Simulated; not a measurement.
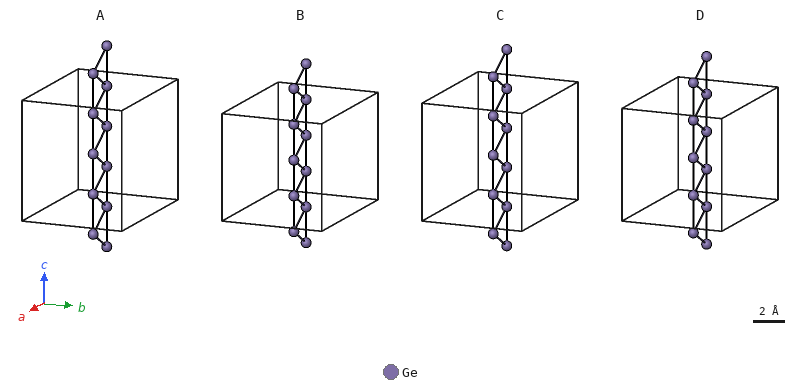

4 geometries from one relaxation of a wire of composition Ge, in shuffled order. The picture is a ball-and-stick view of the 3 repeat of the cell, with the vacuum cut short, seen slightly off an axis.

Case: strip chain of atoms.

These are results of DFT PBE, scalar-relativistic, plane waves, PAW, not measurements. Settings: plane-wave cutoff 420 eV; k-point mesh 1 × 1 × 27; occupations gaussian; smearing width 0.05 eV; collinear spin; cell relaxed at fixed a, b, alpha, beta, gamma; force threshold 0.01 eV/Å; at most 45 steps.

Question: Order the frames from highest to lowest energy.

Answer: B, D, C, A. They are steps 0, 1, 2, 8, at +0.888 eV per cell of the calculation, +0.214 eV per cell of the calculation, +23.7 meV per cell of the calculation relative to the last. The largest moves relative to the layer's centre, 0.11 Å, are those of Ge atoms. Along the periodic axis the drawn cell goes c 7.140 → 8.016 Å (+12.3 %). Some distances before and after: Ge–Ge 2.380 → 2.672 Å, Ge–Ge 2.345 → 2.605 Å. After 6 accepted moves (8 points after the start) the energy has fallen by 0.888 eV per cell of the calculation. Largest force component: 3.4 eV/Å at the start, under 0.0001 eV/Å at the end. The SCF was repeated twice at an unchanged geometry on a basis and grid sized afresh for the cell, which shifted the energy by 4.6 meV per cell of the calculation at most. The program noted that the starting moments weren't kept. The run took 3.7 min on 2 threads of Intel(R) Xeon(R) Processor @ 2.50GHz (Skylake/Cascade Lake) (shared host), peak memory 0.58 GiB.

Limits of the set-up: the k-point mesh may be coarse for a cell with partly filled bands.
